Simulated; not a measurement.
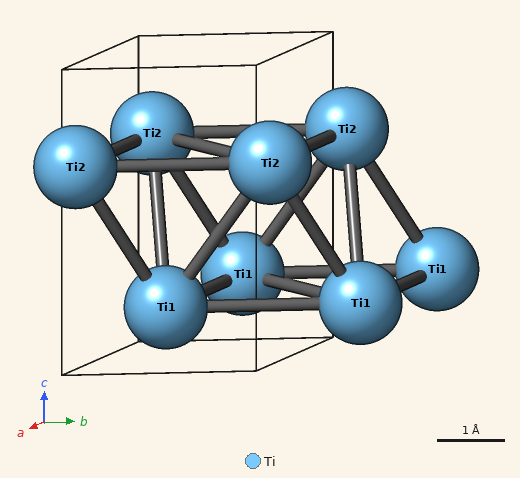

The starting point is a symmetric starting cell of Ti. Style: ball-and-stick. Shown: the cell of the calculation, repeated 2 × 2 × 1 with one cell outlined, slightly off an axis.

Method: DFT PBE, scalar-relativistic, plane waves, PAW. Settings: plane-wave cutoff 420 eV; k-point mesh 18 × 18 × 10; occupations gaussian; smearing width 0.1 eV; no spin polarisation.

Change: The cell is strained by +1.7 % along c and +3.2 % across it (volume +8.2 %), the atoms keeping their fractional coordinates. No relaxation follows. The starting cell wasn't computed here and needn't be at equilibrium, so the pressure needn't be due to the change alone.

Question: Predict the response.

Answer: The pressure is −8.9 GPa (not all of it need come from the change, since the unchanged cell can be under pressure at this level too). The principal stresses (compression positive) are −8.3 GPa along c and −9.1 GPa across it. All forces vanish by symmetry. Near-neighbour distances before and after: Ti–Ti 2.950 → 3.043 Å, Ti–Ti 2.897 → 2.960 Å. The space group stays P6_3/mmc (No. 194).

The changed structure in the same view:

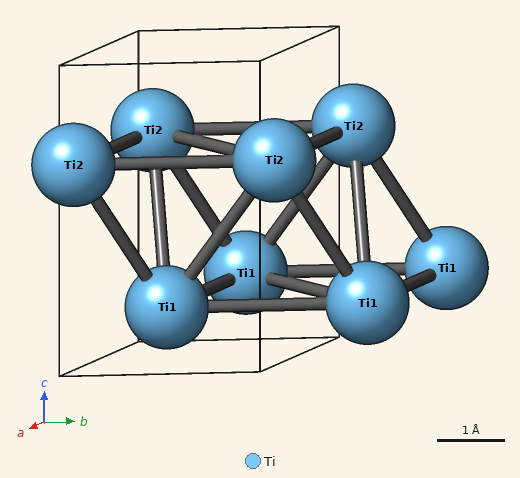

Cost: the PBE single point behind this (2 atoms in its input) needed 3.1 s of wall time on one thread (processor not recorded). The program was a development build.
